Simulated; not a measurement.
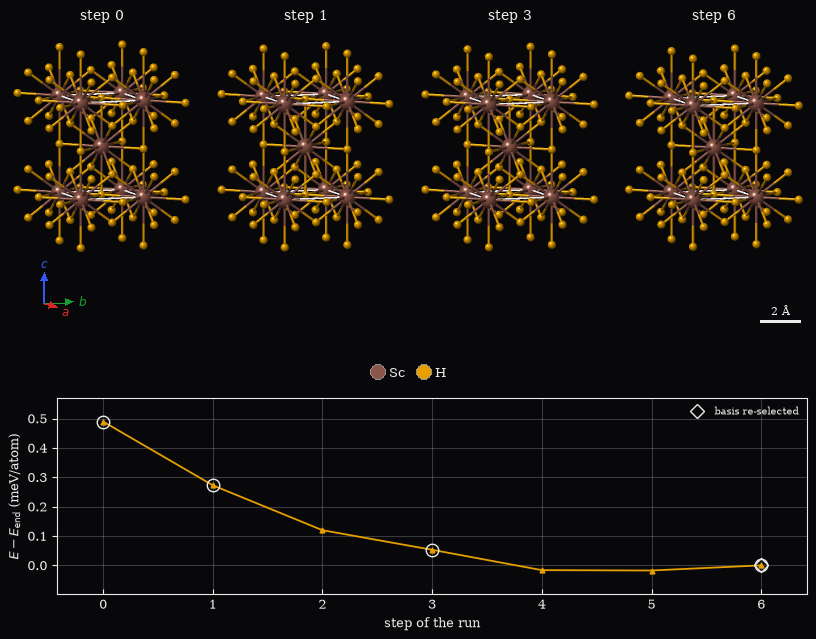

Frames of a relaxation of crystalline ScH3 (set up in I4/mmm), marked on the history of the run. Style: ball-and-stick. Shown: the conventional cell (2 times the calculation's cell), slightly off an axis. Lengths and directions refer to the drawn axes.

All numbers below come from DFT r2SCAN, scalar-relativistic, plane waves, PAW. Set-up: plane-wave cutoff 500 eV; k-point mesh 18 × 18 × 18; occupations gaussian; smearing width 0.1 eV; no spin polarisation; cell and atoms relaxed; force threshold 0.005 eV/Å; at most 80 steps.

### What happens along the run?

No atom moves by more than 0.005 Å relative to the cell. The drawn cell changes as follows: a = b 3.322 → 3.355 Å (+1.0 %), c 4.888 → 4.751 Å (−2.8 %); the volume changes by −0.8 %. Some distances before and after: H–Sc 2.444 → 2.375 Å, Sc–Sc 3.322 → 3.355 Å, Sc–Sc 3.389 → 3.357 Å, H–Sc 2.349 → 2.373 Å. Bond angles that change, for instance: Sc–H–Sc 107.3° → 109.4°. The space group (tolerance 0.01 Å) goes from I4/mmm (No. 139) to Fm-3m (No. 225). Over 5 accepted moves (6 points after the start) the energy falls by 0.5 meV per atom. All forces vanish by symmetry, so only the cell relaxes. Pressure: −0.87 GPa at the start and 0.01 GPa at the end. The SCF was repeated once at an unchanged geometry on a basis and grid sized afresh for the cell, which shifted the energy by less than 0.05 meV per atom at most. Energy changes below include the shifts from bases selected anew. From step 0 to 1: volume −1.5 %, energy −0.2 meV per atom. From step 1 to 3: volume +0.8 %, energy −0.2 meV per atom. From step 3 to 6: energy −0.1 meV per atom.

```
step  E − E(0), meV/atom  pressure, GPa  volume, Å³/atom                      note
   0                0.00          -0.87            6.740                          
   1               -0.22           0.90            6.638                          
   2               -0.37           0.15            6.679                          
   3               -0.44          -0.07            6.691                          
   4               -0.51           0.00            6.686                          
   5               -0.51           0.01            6.686                          
   6               -0.49           0.01            6.686  same geometry, new basis
```

Cost: the r2SCAN cell relaxation behind this (4 atoms in its input) took 2.2 min of wall time on one thread of Intel Xeon Platinum 8259CL (Skylake/Cascade Lake), with a peak memory of 0.6 GiB. Launch command: `dft run input.yaml --threads 1 --pin off --max-ram 2560MiB --backend cpu --events-out ev --progress --plain --runs-dir out`. The host was shared with other jobs. The program was a development build.
